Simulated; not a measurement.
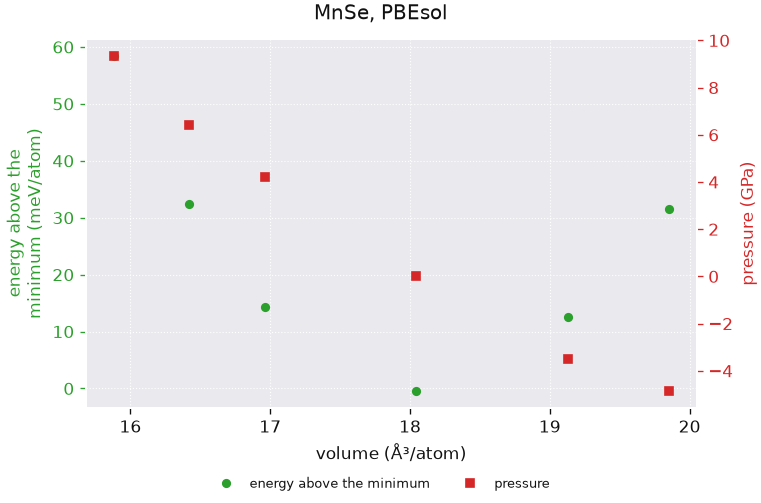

Plotted: energy above the minimum and pressure against volume for MnSe, space group Fm-3m (No. 225).

Starting cell:
```cif
data_structure
_symmetry_space_group_name_H-M 'P 1'
_symmetry_Int_Tables_number 1
_cell_length_a 3.7095
_cell_length_b 3.7095
_cell_length_c 3.7095
_cell_angle_alpha 60.000
_cell_angle_beta 60.000
_cell_angle_gamma 60.000
_cell_volume 36.09
loop_
_atom_site_label
_atom_site_type_symbol
_atom_site_fract_x
_atom_site_fract_y
_atom_site_fract_z
_atom_site_occupancy
Mn1 Mn 0.00000 0.00000 0.00000 1
Se1 Se 0.50000 0.50000 0.50000 1
```

Calculation: third-order Birch-Murnaghan fit to density functional energies at scaled volumes of the given relaxed cell, shape and atoms relaxed at each volume (as far as symmetry leaves them free); energies count from the fitted minimum; plane waves with PAW datasets, Γ-centred k mesh. Level: PBEsol, collinear spin. The state reached is ferromagnetic.

```json
{"setting": "wave cutoff", "value": "420 eV"}
{"setting": "k mesh", "value": "14×14×14"}
{"setting": "occupations", "value": "Gaussian"}
{"setting": "smearing width", "value": "0.1 eV"}
```

The points at volume 17.505 Å³/atom and 18.588 Å³/atom are left out of the plot. What values does the calculation give there?

```csv
volume (Å³/atom),energy above the minimum (meV/atom),pressure (GPa)
17.505,3.3,2.15
18.588,2.8,-1.99
```

Note: another magnetic order may lie lower; pressure derivative unusual.

Wall times with 2 atoms in the input, where recorded: PBEsol single point (7 runs), 9.7 to 14 s each; PBEsol cell relaxation, 20 s. They ran on one thread of Intel Xeon Platinum 8488C (Sapphire Rapids). Launch command: `dft run input.yaml --threads 1 --pin off --max-ram 2560MiB --backend cpu --events-out ev --progress --plain --runs-dir out`. The times give a sense of scale, and aren't a controlled comparison. The hosts were shared, and the program was a development build.
